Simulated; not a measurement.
Consider Co.

The calculation's input:

```
crystal:
  lattice:
    - [-1.404801818, 1.404801818, 1.404801818]
    - [1.404801818, -1.404801818, 1.404801818]
    - [1.404801818, 1.404801818, -1.404801818]
  atoms:
    - { symbol: Co, position: [0.0, 0.0, 0.0], spin: 1.99 }
basis:
  ecutwfc: 420
kpoints:
  mp_grid: { grid: [20, 20, 20] }
  band_path:
    path:
      - [[0.0, 0.0, 0.0], [0.5, -0.5, 0.5], [0.0, 0.0, 0.5], [0.0, 0.0, 0.0], [0.25, 0.25, 0.25], [0.5, -0.5, 0.5]]
      - [[0.25, 0.25, 0.25], [0.0, 0.0, 0.5]]
    npoints: 14
hamiltonian:
  xc: pbe
scf:
  occupations: { method: gaussian, width: 0.1 }
  n_extra_bands: 6
output:
  forces: true
  stress: true
  eigenvalues: true
  populations: true
  dos: { projected: true, de: 0.02, nscf_kmesh: { grid: [30, 30, 30] } }
  bader: true
  write_density: true
  write_potential: true
  elf: true
  volumetric_format: npy
magnetization:
  spin_polarized: true
checkpoint:
  read: start.run
  write: ck
  compress: false
  write_wavefunctions: false
  write_every: 100000
```

Command:

```sh
dft run input.yaml --threads 1 --pin off --max-ram 2560MiB --backend cpu --events-out ev --progress --plain --runs-dir out
```

Below, planes, directions and counts refer to the conventional cell (a = 2.81 Å, b = 2.81 Å, c = 2.81 Å, α = 90.00°, β = 90.00°, γ = 90.00°).

Space group Im-3m; a cell that goes back to a database of computed crystals (as listed there, or changed since), not necessarily the ambient phase; spin-polarised.

All numbers below come from DFT PBE, scalar-relativistic, plane waves, PAW.

Question: What can the converged valence pseudo-density, electron localisation function and spin density tell about the bonding?

Answer: Co–Co (2.43 Å): the density is about 0.36 e/Å³ at the midpoint; the ELF is about 0.25 at the midpoint: no shared electron pair shows on this line.
The largest spin moments sit on Co: +1.8 μB (×2) in one cell of 2 atoms: parallel main moments, as they must be, since the calculation's own cell holds one magnetic site. The cell of the calculation (1 atoms) carries 1.7 μB of net spin moment.

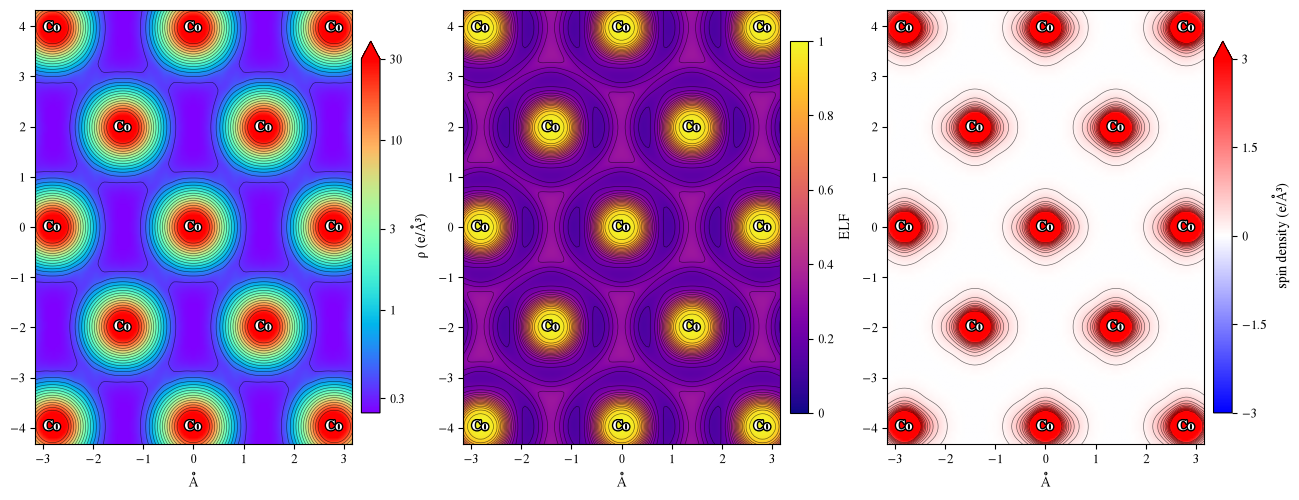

Computed valence pseudo-density, electron localisation function and spin density on the (011) plane of the conventional cell, in this order. 

In a PAW calculation such maps are meaningful between the atoms, not at the nuclei.

Run time: the PBE single point behind this took 22 s of wall time on one thread of Intel Xeon Platinum 8488C (Sapphire Rapids). The host was shared with other jobs. The program was a development build.
